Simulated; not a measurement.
**Geometry relaxation, with input and output: IrO2 (part 1 of 3)**

System: IrO2 (Pa-3, 12 atoms in the cell).
Method: DFT PBEsol, scalar-relativistic, plane waves, PAW, spin-polarised.

The structure derives from a Materials Project entry.

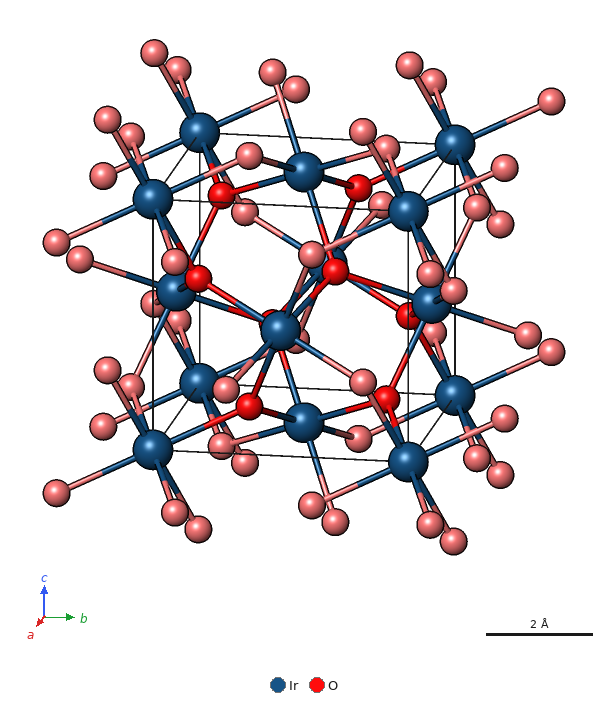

Figure 1. The input geometry (ball-and-stick view of the cell of the calculation, seen slightly off an axis; neighbours outside the cell are drawn fainter). An atom can appear more than once, as a periodic image.

**The input**
```yaml
crystal:
  lattice:
    - [4.9033745779, 0.0, 0.0]
    - [0.0, 4.9033745779, 0.0]
    - [0.0, 0.0, 4.9033745779]
  atoms:
    - { symbol: Ir, position: [0.5, 0.5, 0.0], spin: -0.17 }
    - { symbol: Ir, position: [0.5, 0.0, 0.5], spin: -0.17 }
    - { symbol: Ir, position: [0.0, 0.5, 0.5], spin: -0.17 }
    - { symbol: Ir, position: [0.0, 0.0, 0.0], spin: -0.17 }
    - { symbol: O, position: [0.15013464, 0.84986536, 0.34986536], spin: -0.08 }
    - { symbol: O, position: [0.84986536, 0.34986536, 0.15013464], spin: -0.08 }
    - { symbol: O, position: [0.34986536, 0.15013464, 0.84986536], spin: -0.08 }
    - { symbol: O, position: [0.65013464, 0.65013464, 0.65013464], spin: -0.08 }
    - { symbol: O, position: [0.84986536, 0.15013464, 0.65013464], spin: -0.08 }
    - { symbol: O, position: [0.15013464, 0.65013464, 0.84986536], spin: -0.08 }
    - { symbol: O, position: [0.65013464, 0.84986536, 0.15013464], spin: -0.08 }
    - { symbol: O, position: [0.34986536, 0.34986536, 0.34986536], spin: -0.08 }
basis:
  ecutwfc: 420
kpoints:
  mp_grid: { grid: [8, 8, 8] }
hamiltonian:
  xc: pbesol
scf:
  occupations: { method: gaussian, width: 0.1 }
output:
  forces: true
  stress: true
  eigenvalues: true
  populations: true
  write_density: true
  write_potential: true
  elf: true
  volumetric_format: npy
magnetization:
  spin_polarized: true
relax:
  adjacent_minimum: "off"
  f_tol: 0.005
  max_steps: 80
  cell: { stress_tol: 0.05 }
```

Machine: 4 threads of Intel Xeon @ 2.50GHz (Skylake/Cascade Lake), 189 GiB of memory available, shared host.

Launched with:
```bash
dft run input.yaml --threads 4 --pin off --max-ram 9216MiB --backend cpu --events-out ev --progress --plain --runs-dir out
```

**The program's output**
```
Engine: dft, x86_64-unknown-linux-gnu
Pseudopotentials: kind: paw
Pseudopotential: Ir, paw, valence charge 17, recommended cutoff 420 eV (normal), Ir.paw
Pseudopotential: O, paw, valence charge 6, recommended cutoff 420 eV (normal), O.paw
Functional definition: PBEsol
  exchange = pbesol_x
  correlation = pbesol_c
Crystal: 12 atoms, lattice volume = 117.892 Å³
Basis set: ecut = 420 eV, 2325 PW (Γ), exchange–correlation on 72×72×72 points (8 copies of the dense FFT grid, shifted against one another)
Bands: 71, of which v1, the nominal top of the filled ones, is band 58 counted from 1 (57 counted from 0)
Symmetry: 24 space group operations
Space group: Pa-3 (ITA 205), of the structure as read, at distance tolerance 4.9e-5 Å
Magnetic group: BNS 205.33 (UNI 1535), of the structure as read, at distance tolerance 4.9e-5 Å
k-points: 45 of 512
Non-local potential: Ir, projectors of the file, l = 0: 3, l = 1: 2, l = 2: 2, l = 3: 1
Non-local potential: O, projectors of the file, l = 0: 2, l = 1: 2, l = 2: 1
PAW form: soft (Blöchl's): semilocal exchange-correlation on the pseudo side does not see the compensation charge
PAW frozen core: Ir, regenerated for the run's functional, and the local potential with it (the file was generated under x = pbe(κ = 0.804, μ = 0.2195149727645171), c = pbe(β = 0.06672455060314922))
PAW frozen core: O, regenerated for the run's functional, and the local potential with it (the file was generated under x = pbe(κ = 0.804, μ = 0.2195149727645171), c = pbe(β = 0.06672455060314922))
PAW one-centre angular grid: Ir, 590 points (default); XC on 64 Gauss nodes
PAW one-centre angular grid: O, 110 points (default); XC on 64 Gauss nodes
Initial density: superposition of atomic densities (chi_scale 0.1, normalization cell, long waves kept (reshape's long-wave potential 0.00 eV rms))
Starting moments: Σ|m| = 1.32 μB on 12 of 12 sites
Initial wavefunctions: pseudopotential atomic-orbital guess
Functional: x = pbesol(κ = 0.804, μ = 0.12345679012345678), c = pbesol(β = 0.046)
SCF iter   1: F=—  HF=-51661.048911 eV  |F-HF|=—  |Δ(HF+E_count)|=         —  Δρ=5.68e-2 (↑5.45e-2 ↓5.68e-2)  dr2=9.71e0  dr2_m=2.51e-2  M=-0.865 μB ∫|m|=0.865 μB  β_m=0.30  ethr=3.10e-3  ⟨swp⟩=5.5  Hψ=21428  notcnv=0  defer=96
Mixer restart at iter 1: flushing history
preconditioner: auto → Kerker (q_TF=auto, 2.721 Å⁻¹)  [metal: Δε(μ)=0.007 eV  Ē_g=11.224 eV  σ=0.100 eV  W_gap=0.04  n_scr=32 (ndim 8)  ℏωp=31.3 eV  f_vac=0.000  D(μ)=8.89/eV (n_scr^D=92)]
spin=Collinear: Kerker preconditioning applied to the charge; magnetization (m = ρ↑ − ρ↓) channel mixes plain (no charge-response kernel on spin).
SCF iter   2: F=—  HF=-51663.725482 eV  |F-HF|=—  |Δ(HF+E_count)|=    2.68e0  Δρ=3.59e-2 (↑3.40e-2 ↓3.59e-2)  dr2=3.09e0  dr2_m=1.27e-2  M=-0.832 μB ∫|m|=0.833 μB  β_m=0.48  ethr=3.10e-3  ⟨swp⟩=2.3  Hψ=9218  notcnv=0  defer=292
SCF iter   3: F=—  HF=-51670.006065 eV  |F-HF|=—  |Δ(HF+E_count)|=    6.28e0  Δρ=1.43e-2 (↑1.43e-2 ↓1.38e-2)  dr2=4.33e-1  dr2_m=2.05e-3  M=-0.721 μB ∫|m|=0.724 μB  β_m=0.74  ethr=2.67e-3  ⟨swp⟩=2.0  Hψ=8595  notcnv=0  defer=292
SCF iter   4: F=—  HF=-51671.993803 eV  |F-HF|=—  |Δ(HF+E_count)|=    1.99e0  Δρ=5.12e-3 (↑5.12e-3 ↓4.68e-3)  dr2=7.62e-2  dr2_m=7.98e-4  M=-0.593 μB ∫|m|=0.597 μB  β_m=0.87  ethr=3.74e-4  ⟨swp⟩=2.0  Hψ=11934  notcnv=0  defer=285
SCF iter   5: F=—  HF=-51672.086348 eV  |F-HF|=—  |Δ(HF+E_count)|=         —  Δρ=2.02e-3 (↑2.02e-3 ↓1.95e-3)  dr2=1.53e-3  dr2_m=3.74e-3  M=-0.333 μB ∫|m|=0.340 μB  β_m=0.87  ethr=6.57e-5  ⟨swp⟩=2.0  Hψ=10981  notcnv=0  defer=285
Mixer restart at iter 5: flushing history
SCF iter   6: F=—  HF=-51672.089396 eV  |F-HF|=—  |Δ(HF+E_count)|=   3.05e-3  Δρ=1.29e-3 (↑1.29e-3 ↓1.16e-3)  dr2=2.87e-4  dr2_m=1.56e-3  M=-0.235 μB ∫|m|=0.240 μB  β_m=0.84  ethr=1.32e-6  ⟨swp⟩=2.1  Hψ=11130  notcnv=0  defer=273
SCF iter   7: F=—  HF=-51672.089650 eV  |F-HF|=—  |Δ(HF+E_count)|=   2.54e-4  Δρ=5.60e-4 (↑5.10e-4 ↓5.60e-4)  dr2=1.72e-5  dr2_m=3.04e-4  M=-0.106 μB ∫|m|=0.108 μB  β_m=0.97  ethr=2.48e-7  ⟨swp⟩=2.0  Hψ=11542  notcnv=0  defer=273
SCF iter   8: F=—  HF=-51672.089730 eV  |F-HF|=—  |Δ(HF+E_count)|=   8.05e-5  Δρ=1.52e-4 (↑1.52e-4 ↓1.49e-4)  dr2=3.36e-5  dr2_m=1.66e-5  M=-0.024 μB ∫|m|=0.025 μB  β_m=0.98  ethr=1.48e-8  ⟨swp⟩=3.0  Hψ=13549  notcnv=0  defer=273
SCF iter   9: F=—  HF=-51672.089728 eV  |F-HF|=—  |Δ(HF+E_count)|=   2.68e-6  Δρ=6.45e-5 (↑4.87e-5 ↓6.45e-5)  dr2=7.74e-6  dr2_m=3.04e-7  M=-0.004 μB ∫|m|=0.005 μB  β_m=0.89  ethr=1.48e-8  ⟨swp⟩=2.1  Hψ=11223  notcnv=0  defer=273
SCF iter  10: F=—  HF=-51672.089734 eV  |F-HF|=—  |Δ(HF+E_count)|=   5.85e-6  Δρ=1.31e-5 (↑1.12e-5 ↓1.31e-5)  dr2=1.14e-7  dr2_m=1.28e-7  M=-0.002 μB ∫|m|=0.002 μB  β_m=0.95  ethr=6.67e-9  ⟨swp⟩=2.0  Hψ=10168  notcnv=0  defer=273
SCF iter  11: F=—  HF=-51672.089734 eV  |F-HF|=—  |Δ(HF+E_count)|=   1.19e-7  Δρ=3.94e-6 (↑3.94e-6 ↓3.66e-6)  dr2=8.16e-9  dr2_m=1.33e-8  M=0.001 μB ∫|m|=0.001 μB  β_m=0.97  ethr=9.82e-11  ⟨swp⟩=2.1  Hψ=11725  notcnv=0  defer=273
SCF iter  12: F=—  HF=-51672.089734 eV  |F-HF|=—  |Δ(HF+E_count)|=   5.34e-9  Δρ=7.53e-7 (↑6.75e-7 ↓7.53e-7)  dr2=1.51e-9  dr2_m=2.53e-10  M=0.000 μB ∫|m|=0.000 μB  β_m=0.99  ethr=7.03e-12  ⟨swp⟩=2.0  Hψ=11506  notcnv=0  defer=273
SCF iter  13: F=-51672.089734 eV  HF=-51672.089734 eV  |F-HF|=2.18e-11  |Δ(HF+E_count)|=  4.58e-10  Δρ=8.85e-8 (↑8.85e-8 ↓8.12e-8)  dr2=2.55e-11  dr2_m=3.16e-12  M=0.000 μB ∫|m|=0.000 μB  ethr=1.30e-12  ⟨swp⟩=10.0  Hψ=34160  notcnv=0
WARN: the starting moments were not kept: the SCF closed with an absolute magnetisation of 2.2e-5 μB, where they sum to 1.32 μB in size (12 sites). That is at most 0.1 of that sum. Measured as dr2_m measures the in/out step, that magnetisation stands 5.2e-11 eV from none, at or under the dr2_threshold of 1.0e-7 eV: it is no larger than a step whose dr2_m would equal this threshold. The system may hold no moment; this SCF shows only that its start led to no more than that. To try another start: raise the starting moments (crystal.atoms[].spin, magnetization.per_species, magnetization.initial_magnetization, or on a non-collinear deck that types none of these the spinor_matrix: blocks that start its atoms; where the total moment is fixed, keep their sum and leave initial_magnetization as it is; typed ones take the place of any that the run laid by itself, positive ones on a crystal's lanthanoids without a Hubbard term where scf.initial_density.shell_occupations: [] is typed) or, if the notice of its spin-set hold's release reads "site moments contracting" or "site moments show no strong build", lengthen the hold (scf.mixing.spin_hold: { on: { confirm: 4 } }). Each may lead to a state that holds a moment. A second SCF, from the converged charge density, with the starting moments and any scf.initial_density.shell_occupations laid on it anew, would have followed, and was not run: the deck does not ask for one (magnetization.retry_lost_moments is false, the default). To let it run, set magnetization.retry_lost_moments: true and run the deck again, where that key's refused combinations let it; where memory then withholds it, that run's warning says so.
SCF 1 converged in 13 iterations: F = -51672.089734 eV  dr2 = 2.55e-11
  greatest PAW one-centre occupation: 1.000 electrons in one spin orbital (limit 2), on the Ir atom at site 0 (counted from 0), in its partial waves of l = 0
relax step   1: F+E_penalty+E_count = -51672.08973375 eV  Δ(F+E_penalty+E_count) = +0.000e0 eV  max|allowed force component| = 4.847e-2 eV/Å  Δτ_max = 0.0000 Å  P = -8.010 GPa  Ω = 117.892 Å³  (13 SCF iters, accepted)
Crystal: 12 atoms, lattice volume = 114.957 Å³
Basis set: ecut = 420 eV, 2301 PW (Γ), exchange–correlation on 72×72×72 points (8 copies of the dense FFT grid, shifted against one another)
Initial density: handed on by an earlier stage of this run
Starting moments: Σ|m| = 1.32 μB on 12 of 12 sites; this step starts from the density that it was given
Initial wavefunctions: those handed on with the density
iter 1 solved again at ethr=1.04e-5 eV; its pass at ethr=3.10e-3 eV (dr2=1.21e-2 eV) is discarded
SCF iter   1: F=—  HF=-51672.145874 eV  |F-HF|=—  |Δ(HF+E_count)|=         —  Δρ=2.11e-3 (↑2.06e-3 ↓2.11e-3)  dr2=1.24e-2  dr2_m=2.04e-5  M=-0.022 μB ∫|m|=0.022 μB  β_m=0.65  ethr=1.04e-5  ⟨swp⟩=1.4  Hψ=24982  notcnv=0
preconditioner: auto → Kerker (q_TF=auto, 2.142 Å⁻¹)  [metal: Δε(μ)=0.012 eV  Ē_g=11.612 eV  σ=0.100 eV  W_gap=0.07  n_scr=18 (ndim 8)  ℏωp=31.7 eV  f_vac=0.000  D(μ)=10.66/eV (n_scr^D=146)]
spin=Collinear: Kerker preconditioning applied to the charge; magnetization (m = ρ↑ − ρ↓) channel mixes plain (no charge-response kernel on spin).
SCF iter   2: F=—  HF=-51672.176295 eV  |F-HF|=—  |Δ(HF+E_count)|=   3.04e-2  Δρ=5.75e-4 (↑5.75e-4 ↓5.43e-4)  dr2=6.66e-4  dr2_m=3.82e-6  M=-0.015 μB ∫|m|=0.015 μB  β_m=0.48  ethr=1.04e-5  ⟨swp⟩=2.0  Hψ=10088  notcnv=0
SCF iter   3: F=—  HF=-51672.179374 eV  |F-HF|=—  |Δ(HF+E_count)|=   3.08e-3  Δρ=3.44e-4 (↑3.44e-4 ↓3.17e-4)  dr2=3.30e-4  dr2_m=2.01e-6  M=-0.013 μB ∫|m|=0.013 μB  β_m=0.74  ethr=5.74e-7  ⟨swp⟩=1.0  Hψ=6394  notcnv=0
SCF iter   4: F=—  HF=-51672.180922 eV  |F-HF|=—  |Δ(HF+E_count)|=   1.55e-3  Δρ=1.02e-4 (↑1.02e-4 ↓9.06e-5)  dr2=3.06e-5  dr2_m=1.49e-6  M=-0.006 μB ∫|m|=0.006 μB  β_m=0.87  ethr=2.85e-7  ⟨swp⟩=2.3  Hψ=10548  notcnv=0
SCF iter   5: F=—  HF=-51672.180940 eV  |F-HF|=—  |Δ(HF+E_count)|=   1.80e-5  Δρ=2.55e-5 (↑2.55e-5 ↓2.08e-5)  dr2=8.34e-7  dr2_m=2.16e-7  M=-0.003 μB ∫|m|=0.003 μB  β_m=0.93  ethr=2.64e-8  ⟨swp⟩=2.0  Hψ=10001  notcnv=0
SCF iter   6: F=—  HF=-51672.180942 eV  |F-HF|=—  |Δ(HF+E_count)|=   2.61e-6  Δρ=1.35e-5 (↑1.35e-5 ↓1.29e-5)  dr2=2.19e-7  dr2_m=1.39e-7  M=-0.002 μB ∫|m|=0.002 μB  β_m=0.97  ethr=7.19e-10  ⟨swp⟩=2.0  Hψ=10195  notcnv=0
iter 7 did not close the SCF: its close was put off for a magnetic moment that had not settled (scf_convergence_deferred on its scf_iter line)
SCF iter   7: F=-51672.180943 eV  HF=-51672.180943 eV  |F-HF|=2.73e-7  |Δ(HF+E_count)|=   6.72e-7  Δρ=8.46e-6 (↑7.96e-6 ↓8.46e-6)  dr2=3.01e-7  dr2_m=4.55e-9  M=-0.001 μB ∫|m|=0.001 μB  β_m=0.98  ethr=1.89e-10  ⟨swp⟩=6.0  Hψ=39479  notcnv=0
SCF iter   8: F=-51672.180943 eV  HF=-51672.180943 eV  |F-HF|=1.06e-7  |Δ(HF+E_count)|=   2.78e-8  Δρ=4.96e-6 (↑4.67e-6 ↓4.96e-6)  dr2=1.16e-7  dr2_m=5.95e-10  M=-0.000 μB ∫|m|=0.000 μB  ethr=1.89e-10  ⟨swp⟩=6.0  Hψ=34237  notcnv=0
the starting moments were not kept: the SCF closed with an absolute magnetisation of 3.6e-4 μB, where they sum to 1.32 μB in size (12 sites). That is at most 0.1 of that sum. Measured as dr2_m measures the in/out step, that magnetisation stands 1.3e-8 eV from none, at or under the dr2_threshold of 1.2e-6 eV: it is no larger than a step whose dr2_m would equal this threshold.
SCF 2 converged in 8 iterations: F = -51672.180943 eV  dr2 = 1.16e-7
  greatest PAW one-centre occupation: 1.000 electrons in one spin orbital (limit 2), on the Ir atom at site 3 (counted from 0), in its partial waves of l = 0
relax step   2: F+E_penalty+E_count = -51672.18094297 eV  Δ(F+E_penalty+E_count) = -9.121e-2 eV  max|allowed force component| = 1.100e-2 eV/Å  Δτ_max = 0.0022 Å  P = +0.216 GPa  Ω = 114.957 Å³  energy of the carried Pulay correction = +1.711e-2 eV  (8 SCF iters, dr2 threshold 1.20e-6 eV, accepted)
Crystal: 12 atoms, lattice volume = 115.060 Å³
iter 1 solved again at ethr=7.17e-8 eV; its pass at ethr=3.10e-3 eV (dr2=8.31e-5 eV) is discarded
SCF iter   1: F=—  HF=-51672.180629 eV  |F-HF|=—  |Δ(HF+E_count)|=         —  Δρ=3.49e-4 (↑3.32e-4 ↓3.49e-4)  dr2=8.18e-5  dr2_m=1.69e-6  M=0.001 μB ∫|m|=0.001 μB  β_m=0.65  ethr=7.17e-8  ⟨swp⟩=3.0  Hψ=24461  notcnv=0
preconditioner: auto → Kerker (q_TF=auto, 2.138 Å⁻¹)  [metal: Δε(μ)=0.014 eV  Ē_g=11.595 eV  σ=0.100 eV  W_gap=0.08  n_scr=18 (ndim 8)  ℏωp=31.7 eV  f_vac=0.000  D(μ)=10.62/eV (n_scr^D=146)]
spin=Collinear: Kerker preconditioning applied to the charge; magnetization (m = ρ↑ − ρ↓) channel mixes plain (no charge-response kernel on spin).
SCF iter   2: F=—  HF=-51672.180661 eV  |F-HF|=—  |Δ(HF+E_count)|=   3.18e-5  Δρ=1.25e-4 (↑1.22e-4 ↓1.25e-4)  dr2=1.29e-5  dr2_m=3.23e-7  M=0.000 μB ∫|m|=0.001 μB  β_m=0.65  ethr=7.06e-8  ⟨swp⟩=1.0  Hψ=6390  notcnv=0
SCF iter   3: F=—  HF=-51672.180668 eV  |F-HF|=—  |Δ(HF+E_count)|=   6.95e-6  Δρ=1.38e-5 (↑1.38e-5 ↓1.18e-5)  dr2=6.65e-7  dr2_m=8.43e-9  M=0.000 μB ∫|m|=0.000 μB  β_m=0.80  ethr=1.11e-8  ⟨swp⟩=1.8  Hψ=9410  notcnv=0
SCF iter   4: F=—  HF=-51672.180669 eV  |F-HF|=—  |Δ(HF+E_count)|=   3.46e-7  Δρ=4.52e-6 (↑4.52e-6 ↓4.42e-6)  dr2=7.38e-8  dr2_m=7.21e-10  M=0.000 μB ∫|m|=0.000 μB  β_m=0.90  ethr=5.73e-10  ⟨swp⟩=2.1  Hψ=9451  notcnv=0
SCF iter   5: F=-51672.180669 eV  HF=-51672.180669 eV  |F-HF|=7.62e-9  |Δ(HF+E_count)|=   3.02e-8  Δρ=2.07e-6 (↑2.07e-6 ↓1.90e-6)  dr2=9.73e-9  dr2_m=7.30e-11  M=0.000 μB ∫|m|=0.000 μB  ethr=6.36e-11  ⟨swp⟩=5.8  Hψ=36747  notcnv=0
the starting moments were not kept: the SCF closed with an absolute magnetisation of 1.1e-4 μB, where they sum to 1.32 μB in size (12 sites). That is at most 0.1 of that sum. Measured as dr2_m measures the in/out step, that magnetisation stands 1.4e-9 eV from none, at or under the dr2_threshold of 1.2e-7 eV: it is no larger than a step whose dr2_m would equal this threshold.
SCF 3 converged in 5 iterations: F = -51672.180669 eV  dr2 = 9.73e-9
```

Cost: the PBEsol cell relaxation behind this (12 atoms in its input) took 3.1 min (wall time) on 4 threads of Intel Xeon at 2.5 GHz (Skylake/Cascade Lake). The machine was shared with other jobs. The program was a development build.
